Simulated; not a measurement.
AlN: several calculations on one system

### A change

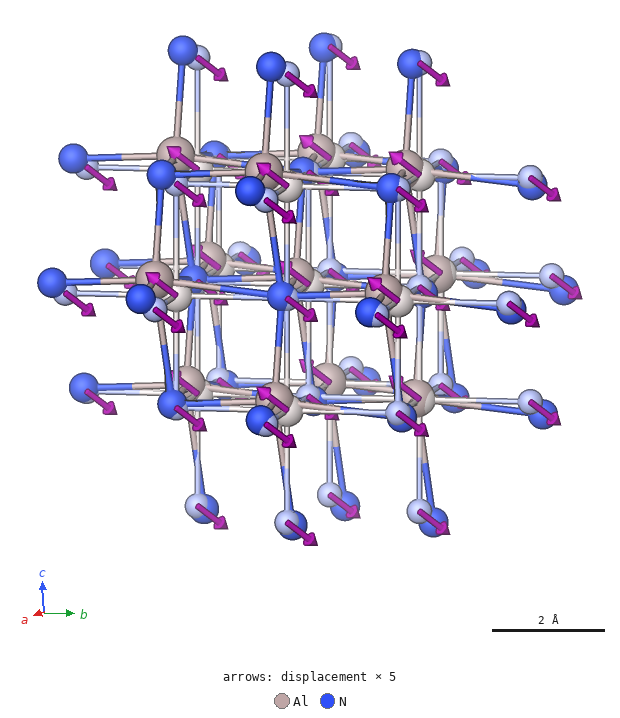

A symmetric starting cell of AlN, drawn pale, and a changed version of it, drawn solid. The purple arrows show how the atoms are displaced (without the part that the change of the cell carries along), magnified 5 times. Besides, the cell is strained by +10.6 % along [1 −1 1] and −1.4 % across it (volume +7.7 %). The picture is a ball-and-stick view of the conventional cell (4 times the calculation's cell), seen slightly off an axis. Lengths and directions refer to the drawn axes.

The calculation used DFT PBEsol, scalar-relativistic, plane waves, PAW. Set-up: plane-wave cutoff 420 eV; k-point mesh 10 × 10 × 10; occupations gaussian; smearing width 0.02 eV; no spin polarisation.

> Describe the displacements and the computed response.

Atoms are displaced by 0.17 Å relative to the cell: Al 0.17 Å along [1 −1 1], N 0.17 Å along [−1 1 −1]. No relaxation follows. The starting cell wasn't computed here and needn't be at equilibrium, so the pressure needn't be due to the change alone. The pressure is −4.0 GPa (not all of it need come from the change, since the unchanged cell can be under pressure at this level too). The principal stresses (compression positive) are −43.9 GPa along [1 −1 1] and 15.9 GPa across it. The largest forces, 1 eV/Å, act on Al and N; on the Al atom it points along [−1 1 −1]. The forces point straight back along the displacements (cosine −1.00). Near-neighbour distances before and after: Al–N 2.035 → 1.903 to 2.312 Å. The space group (tolerance 0.01 Å) goes from Fm-3m (No. 225) to R3m (No. 160).

### A change

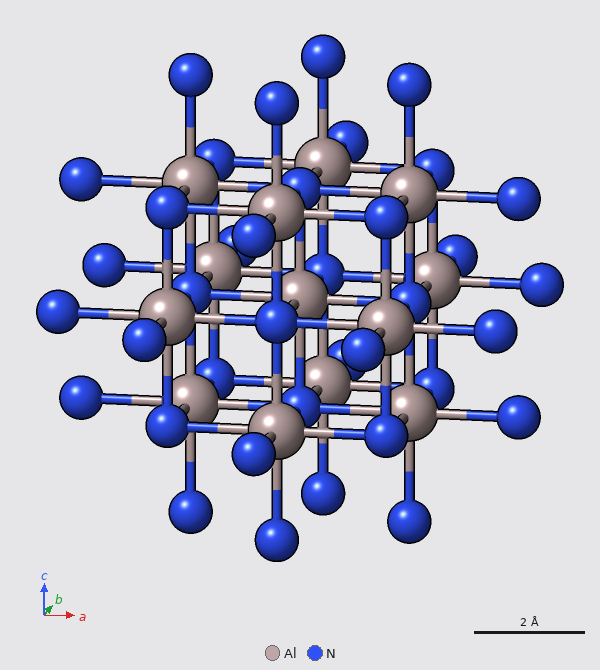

The starting point is a symmetric starting cell of AlN. A ball-and-stick model of the conventional cell (4 times the calculation's cell), seen slightly off an axis. Lengths and directions refer to the drawn axes.

Theory: DFT PBEsol, scalar-relativistic, plane waves, PAW. Set-up: plane-wave cutoff 420 eV; k-point mesh 10 × 10 × 10; occupations gaussian; smearing width 0.02 eV; no spin polarisation.

The variant: All lengths are scaled by −3.5 % (volume −10.3 %), the atoms keeping their fractional coordinates. No relaxation follows. The starting cell wasn't computed here and needn't be at equilibrium, so the pressure needn't be due to the change alone.

Input file:
```yaml
crystal:
  lattice:
    - [0.0, 1.9623739917, 1.9623739917]
    - [1.9623739917, 0.0, 1.9623739917]
    - [1.9623739917, 1.9623739917, 0.0]
  atoms:
    - { symbol: Al, position: [0.5, 0.5, 0.5] }
    - { symbol: "N", position: [0.0, 0.0, 0.0] }
basis:
  ecutwfc: 420
kpoints:
  mp_grid: { grid: [10, 10, 10] }
hamiltonian:
  xc: pbesol
scf:
  occupations: { method: gaussian, width: 0.02 }
output:
  forces: true
  stress: true
  eigenvalues: true
```

Command:
```bash
dft run input.yaml --threads 1 --pin off --max-ram 1331MiB --backend cpu --events-out ev --progress --plain --runs-dir out
```

### What is the effect?

The pressure is 28.5 GPa (not all of it need come from the change, since the unchanged cell can be under pressure at this level too). All forces vanish by symmetry. Near-neighbour distances before and after: Al–N 2.035 → 1.962 Å. The space group stays Fm-3m (No. 225).

Drawn alike, the variant:

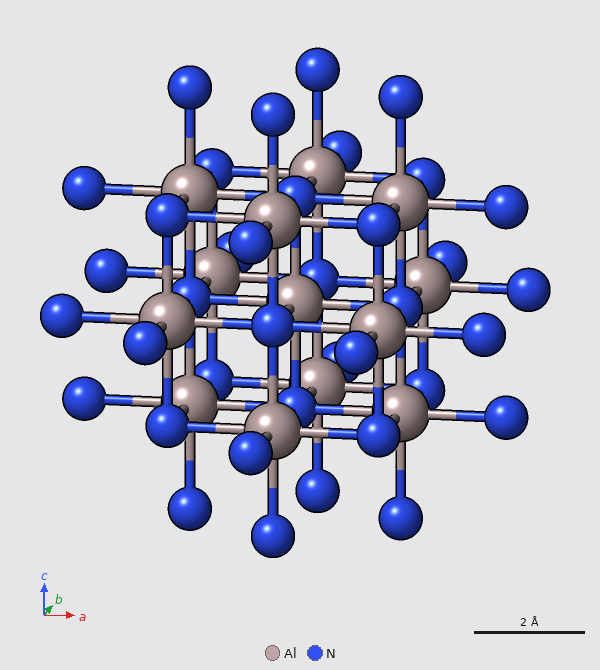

### Distortion

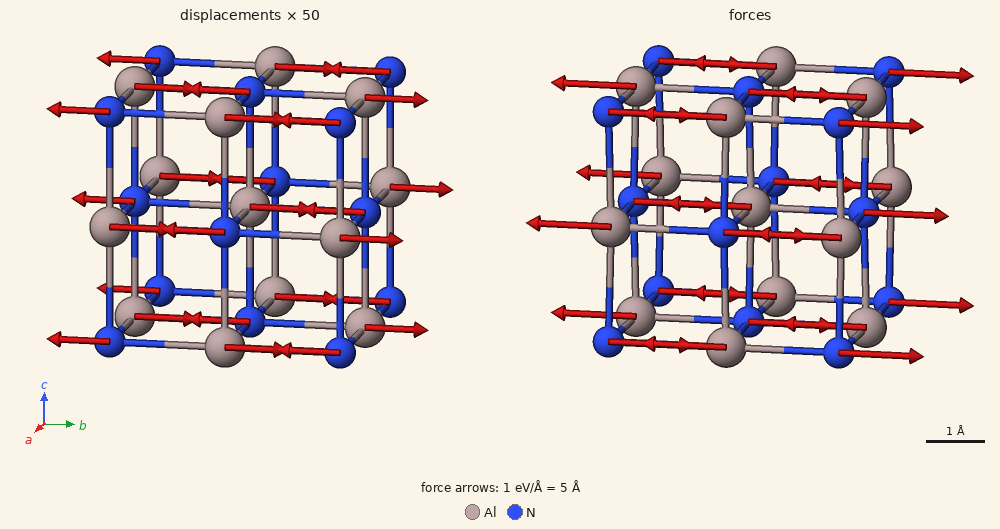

Left: a symmetric starting cell of AlN, with red arrows for the displacements applied to it. Right: the displaced structure with the computed forces. Style: ball-and-stick. Shown: the conventional cell (4 times the calculation's cell), from a free direction. Lengths and directions refer to the drawn axes.

These are results of DFT PBEsol, scalar-relativistic, plane waves, PAW, not measurements. Set-up: plane-wave cutoff 420 eV; k-point mesh 10 × 10 × 10; occupations gaussian; smearing width 0.02 eV; no spin polarisation.

How do the forces relate to the distortion?

Answer. Atoms are displaced by 0.02 Å: Al 0.02 Å along +b, N 0.02 Å along −b. No relaxation follows. The starting cell wasn't computed here and needn't be at equilibrium, so the pressure needn't be due to the change alone. The pressure is −4.2 GPa (not all of it need come from the change, since the unchanged cell can be under pressure at this level too). The principal stresses (compression positive) are −3.4 GPa along b and −4.5 GPa across it. The largest forces, 0.3 eV/Å, act on Al and N; on the N atom it points along +b. Among the bonded contacts that change: Al–N 2.035 → 1.990 to 2.080 Å. The space group (tolerance 0.01 Å) goes from Fm-3m (No. 225) to I4mm (No. 107). The forces point mostly back against the displacements (cosine −1.00).

### Distortion

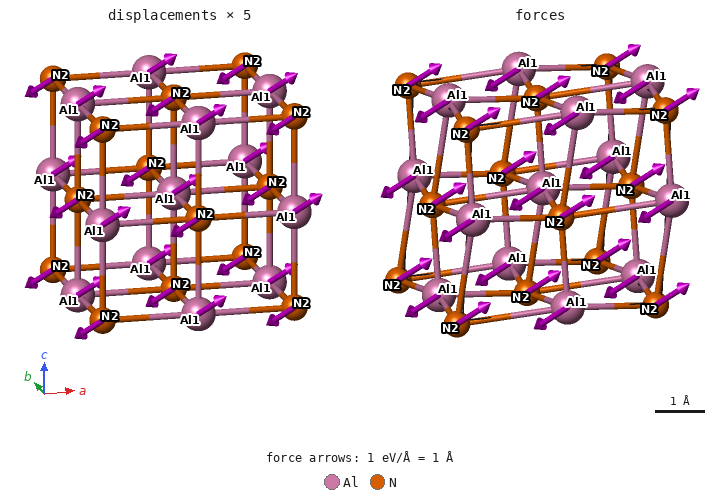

Left: a symmetric starting cell of AlN, with purple arrows for the displacements applied to it (without the part that the change of the cell carries along). Right: the displaced structure with the computed forces. Besides, the cell is strained by +10.6 % along [1 −1 1] and −1.4 % across it (volume +7.7 %). A ball-and-stick model of the conventional cell (4 times the calculation's cell), seen slightly off an axis. Lengths and directions refer to the drawn axes.

Level of theory: DFT PBEsol, scalar-relativistic, plane waves, PAW. (plane-wave cutoff 420 eV; k-point mesh 10 × 10 × 10; occupations gaussian; smearing width 0.02 eV; no spin polarisation)

> How do the forces relate to the distortion?

Atoms are displaced by 0.17 Å relative to the cell: Al1 0.17 Å along [1 −1 1], N2 0.17 Å along [−1 1 −1]. No relaxation follows. The starting cell wasn't computed here and needn't be at equilibrium, so the pressure needn't be due to the change alone. Some distances before and after: Al–N 2.035 → 1.903 to 2.312 Å. The space group (tolerance 0.01 Å) goes from Fm-3m (No. 225) to R3m (No. 160). The pressure is −4.0 GPa (not all of it need come from the change, since the unchanged cell can be under pressure at this level too). The principal stresses (compression positive) are −43.9 GPa along [1 −1 1] and 15.9 GPa across it. The largest forces, 1 eV/Å, act on Al1 and N2; on Al1 it points along [−1 1 −1]. The forces point straight back along the displacements (cosine −1.00).

Cost: 3 timed runs behind this (PBEsol single point; inputs of 2 atoms) took 2 to 3.8 s of wall time each, on one thread (processor not recorded). The program was a development build.
